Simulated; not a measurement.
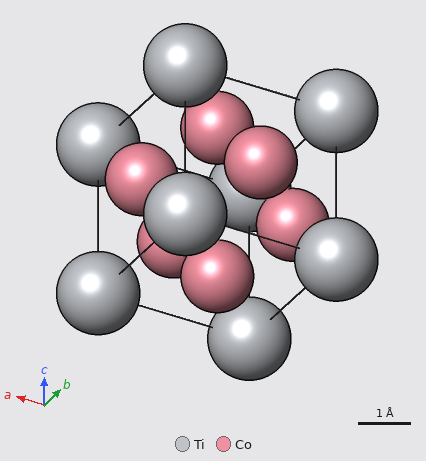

A spheres-only rendering, viewed from a general direction. Thin lines show the conventional unit cell, with boundary atoms drawn in all their periodic places.

Formula?

Answer. TiCo3. The cell holds 1 Ti, 3 Co, counting shared atoms by their share.

Identify the Bravais lattice.

Answer. Primitive cubic.

Which of the 230 space groups is it?

Answer. Pm-3m (No. 221), with Ti on 1a and Co on 3c.

Name the structure type.

Answer. Cu₃Au (L1₂) type.

It goes back to a structure as deposited in the Crystallography Open Database. The cell was then strained or its atoms displaced on purpose. The program was used for an electronic-structure calculation on it.

At this level of theory the cell isn't at rest (compressed, at 28 GPa), so its distances can differ from those at equilibrium, the more so the softer the solid.

Run time: the PBEsol single point behind this (4 atoms in its input) took 59 s on one thread of Intel Xeon Platinum 8375C (Ice Lake), with a peak memory of 0.62 GiB. The host was shared, so the time is rough. The program was a development build.
